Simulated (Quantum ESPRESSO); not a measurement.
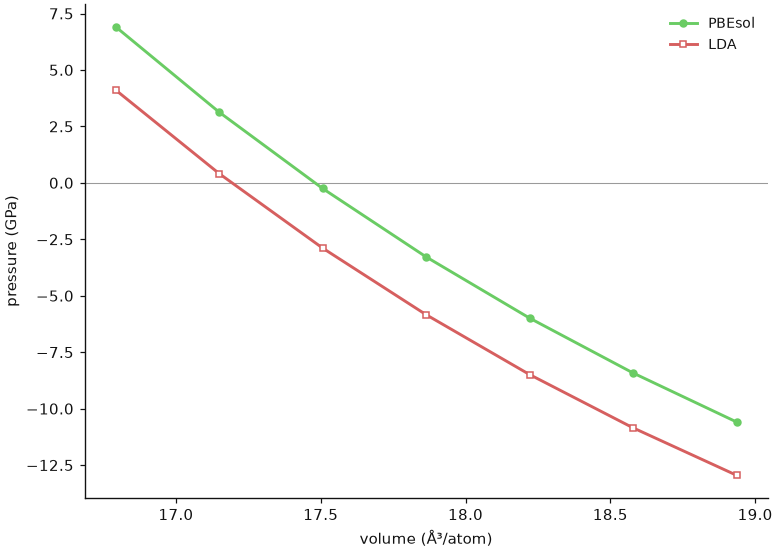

The plot gives the computed pressure against volume, with one curve for each functional, for MoS₂ (space group P6_3/mmc).

Method: plane-wave DFT, no spin polarisation; energies at scaled volumes of the given cell, shape and fractions fixed, counted from the fit's minimum, third-order Birch-Murnaghan fit (Quantum ESPRESSO 7.5). All runs: no spin polarisation.

- k mesh: 10×10×3
- occupations: Fermi–Dirac
- smearing width: 0.05 eV
- wave cutoff: 612.3 eV
- density cutoff: 4898 eV

Settings that differ: PBEsol: potentials GBRV-1.5-PBEsol; LDA: potentials GBRV-1.5-LDA.

Order the curves by fitted equilibrium volume, smallest first.

LDA 17.209, PBEsol 17.495 Å³/atom.

Order the curves by fitted bulk modulus, smallest first.

PBEsol 157.4, LDA 165.3 GPa.

Note: the atomic fractions, and in a volume scan the shape, are frozen while scaling, which makes layered, chain and framework solids too stiff.

Run times: 16 timed runs behind this (inputs of 6 atoms) took 40 s to 5.7 min of wall time each (median 47 s), on 2 MPI ranks of Arm Neoverse V1. The hosts were shared, so the times are rough.
